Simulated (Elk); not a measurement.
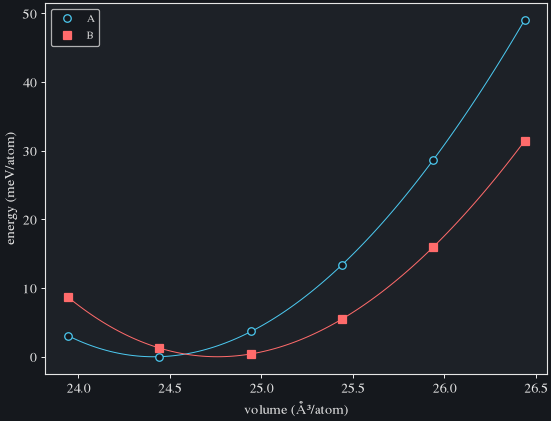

The figure compares two calculations of the energy against volume, each curve from its own zero. The first is for Pa, space group I4/mmm (No. 139).

The cell holds 1 atom.

Method: all-electron LAPW DFT, no spin polarisation; energies at scaled volumes of the given cell, shape and fractions fixed, counted from the fit's minimum, third-order Birch-Murnaghan fit (Elk 11.2.3 (patched build)). Level: r2SCAN.

k mesh 11×11×11; occupations Fermi–Dirac; smearing width 0.05 eV; potentials APW+lo converged; program settings rgkmax 10.

In the second, the level changes from r2SCAN to PBE.

### Which of A and B is the second calculation, and what did the change do?

B. The equilibrium volume rises from 24.41 to 24.76 Å³/atom (+1.4 %) and the bulk modulus falls from 106 to 98 GPa (−7.5 %).

For r2SCAN, limits of the calculation: meta-GGA through an approximate local potential; spin-orbit coupling left out, heavy elements; the atomic fractions, and in a volume scan the shape, are frozen while scaling, which makes layered, chain and framework solids too stiff.

For PBE, limits of the calculation: result moves with the basis; spin-orbit coupling left out, heavy elements; the atomic fractions, and in a volume scan the shape, are frozen while scaling, which makes layered, chain and framework solids too stiff.

V0 and the bulk modulus come from third-order Birch–Murnaghan fits.

Wall times: PBE single point, 94 s on 4 threads of Intel Xeon 6975P-C (Granite Rapids); r2SCAN equation of state, 15 min on 4 threads of Arm Neoverse V1. Launch command: `OMP_NUM_THREADS=4 elk`. This isn't a like-for-like benchmark. The hosts were shared, so the times are rough.
